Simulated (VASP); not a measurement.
# Energy of WS2 along an even scaling of the cell

System: WS2 (3 atoms in the cell).
Method: Kohn-Sham DFT of a periodic cell, PBE, VASP PAW PBE potentials, recommended, no spin polarisation (VASP 6.6.1).

The 7 runs differ only in the geometry, by an even scaling of the cell at fixed fractional positions. The structure derives from an entry of the Crystallography Open Database.

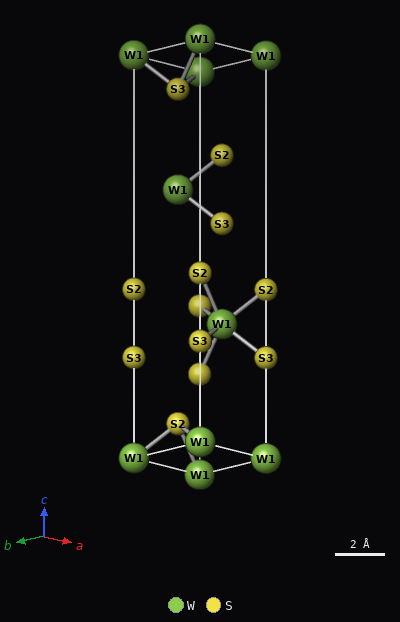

Figure 1. The structure of run 4 (ball-and-stick view of the cell 3 times as large as that of the calculation, set on its symmetry axes, seen at an oblique angle; atoms are numbered from 1 in the order of the input).

**INCAR of run 4**
```
SYSTEM = WS2
PREC = Accurate
ENCUT = 520
EDIFF = 1E-7
ISMEAR = -1
SIGMA = 0.05
LREAL = .False.
LASPH = .True.
NELM = 80
ALGO = Normal
ISIF = 2
LWAVE = .False.
LCHARG = .False.
GGA = PE
NBANDS = 20
```

**KPOINTS of run 4**
```
regular mesh
0
Gamma
  10 10 10
  0 0 0
```

**POSCAR of run 4**
```
WS2
1.0
    1.5790000000      0.9116360751      6.1633333333
   -1.5790000000      0.9116360751      6.1633333333
    0.0000000000     -1.8232721501      6.1633333333
W S
1 2
Direct
    0.0000000000      0.0000000000      0.0000000000
    0.5810000000      0.5810000000      0.5810000000
    0.7503000000      0.7503000000      0.7503000000
```

Command:
```bash
cat potpaw_PBE.64/W_sv/POTCAR potpaw_PBE.64/S/POTCAR > POTCAR
mpirun -np 1 vasp_std > vasp.out
```

Run 3 has the same physical settings and fractional positions; its lattice vectors (Å) are:
```
   1.568402    0.905518    6.121967
  -1.568402    0.905518    6.121967
   0.000000   -1.811035    6.121967
```

**Results, with one run withheld**

| run | volume per atom (Å³) | free energy per atom, from the lowest run given (meV) | pressure (GPa) | gap on the mesh (eV) |
| --- | --- | --- | --- | --- |
| 1 | 16.679 | 76.25 | 16.97 | 1.01 |
| 2 | 17.034 | 43.67 | 12.38 | 1.03 |
| 3 | 17.389 | ? | ? | ? |
| 4 | 17.744 | 6.46 | 4.55 | 1.08 |
| 5 | 18.099 | 0.00 | 1.20 | 1.10 |
| 6 | 18.454 | 0.57 | −1.81 | 1.11 |
| 7 | 18.809 | 7.48 | −4.51 | 1.12 |

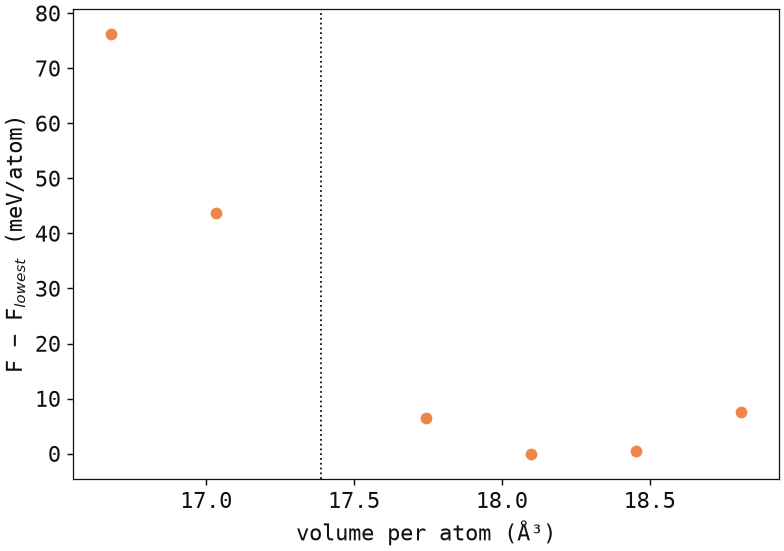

Figure 2. Free energy per atom of the runs given; the dotted line marks run 3.

What should run 3 give?

A cubic polynomial in V^(−2/3) (the Birch–Murnaghan form), fitted to the 6 runs given, misses them by under 0.01 meV per atom. With x = V^(−2/3) − 0.14681 Å⁻², it reads F = 5.5343 + 4860.7 x + 9.6959e+05 x² + 1.1626e+06 x³ (meV per atom). At run 3 it gives 20.73 meV per atom, and the run itself gives 20.73. The slope of the fit gives a pressure −dF/dV of 8.33 GPa there, and the run prints 8.26 GPa. The two needn't agree exactly: the fit is approximate, and the printed stress carries an error of its own. The fit has its minimum at 18.245 Å³ per atom, where V d²F/dV² gives 156 GPa. Cell shape and fractional positions are held, so this is the stiffness under even scaling; the relaxed bulk modulus wasn't computed and can be far lower in a crystal of layers, chains or molecules like this one. The gap on the mesh goes, without turning, from 1.01 eV in run 1 to 1.12 eV in run 7; run 3 has 1.06 eV. These are gaps of this functional on this mesh, which can miss the band edges; they aren't the measured gap.

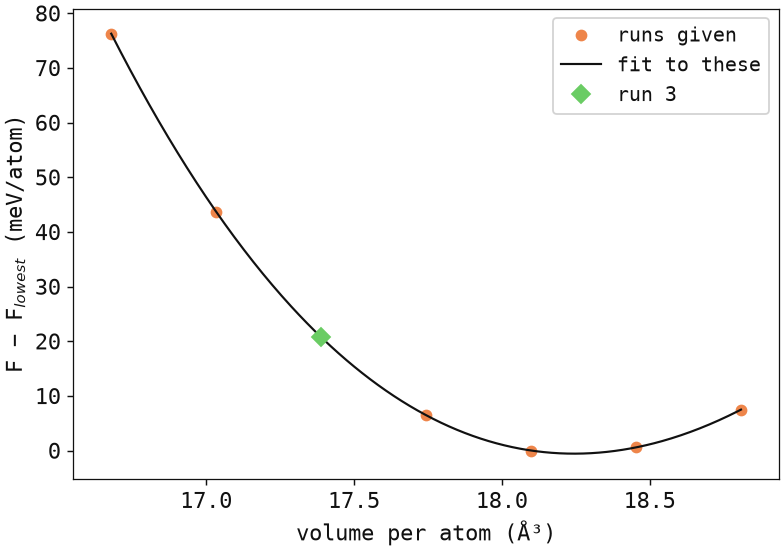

Figure 3. The fit and the withheld run.

**OSZICAR and lines of OUTCAR (run 3)**
```
N       E                     dE             d eps       ncg     rms          rms(c)
DAV:   1     0.200952082910E+03    0.20095E+03   -0.13042E+04  4640   0.130E+03
DAV:   2    -0.144430160494E+02   -0.21540E+03   -0.20793E+03  5448   0.344E+02
DAV:   3    -0.247078740417E+02   -0.10265E+02   -0.10157E+02  5732   0.707E+01
DAV:   4    -0.248575974656E+02   -0.14972E+00   -0.14961E+00  5644   0.927E+00
DAV:   5    -0.248601148472E+02   -0.25174E-02   -0.25173E-02  5716   0.125E+00    0.284E+01
DAV:   6    -0.237330509661E+02    0.11271E+01   -0.56318E+00  5124   0.164E+01    0.118E+01
DAV:   7    -0.236088719114E+02    0.12418E+00   -0.12551E+00  4868   0.638E+00    0.572E+00
DAV:   8    -0.235653409733E+02    0.43531E-01   -0.24887E-01  5356   0.338E+00    0.139E+00
DAV:   9    -0.235643968666E+02    0.94411E-03   -0.11712E-02  5932   0.752E-01    0.596E-01
DAV:  10    -0.235641113641E+02    0.28550E-03   -0.45692E-03  5388   0.461E-01    0.757E-02
DAV:  11    -0.235640809606E+02    0.30403E-04   -0.53536E-04  5172   0.155E-01    0.630E-02
DAV:  12    -0.235640917884E+02   -0.10828E-04   -0.63441E-05  5372   0.608E-02    0.119E-02
DAV:  13    -0.235640972193E+02   -0.54308E-05   -0.11151E-05  5328   0.245E-02    0.778E-03
DAV:  14    -0.235640973805E+02   -0.16119E-06   -0.13452E-06  5524   0.729E-03    0.150E-03
DAV:  15    -0.235640975823E+02   -0.20187E-06   -0.32588E-07  5224   0.361E-03    0.142E-03
DAV:  16    -0.235640975982E+02   -0.15818E-07   -0.16630E-08  3480   0.923E-04
   1 F= -.23564098E+02 E0= -.23564097E+02  d E =-.287493E-06
[... from OUTCAR:]
  free energy    TOTEN  =       -23.56409760 eV
  energy without entropy =      -23.56409731  energy(sigma->0) =      -23.56409745
 E-fermi :   8.2573     XC(G=0): -11.0438     alpha+bet :-13.3840
  free  energy   TOTEN  =       -23.5640975982 eV
  energy  without entropy=      -23.5640973107  energy(sigma->0) =      -23.56409745
```

Notes: Spin–orbit coupling is left out, which matters for W.

Wall-clock times with 3 atoms in the input: PBE equation of state (6 runs), 2.3 to 3.3 min each; PBE single point, 2.5 min. They ran on one MPI rank of Intel Xeon 6975P-C (Granite Rapids). This isn't a like-for-like benchmark. The hosts were shared with other jobs, which can slow a run.
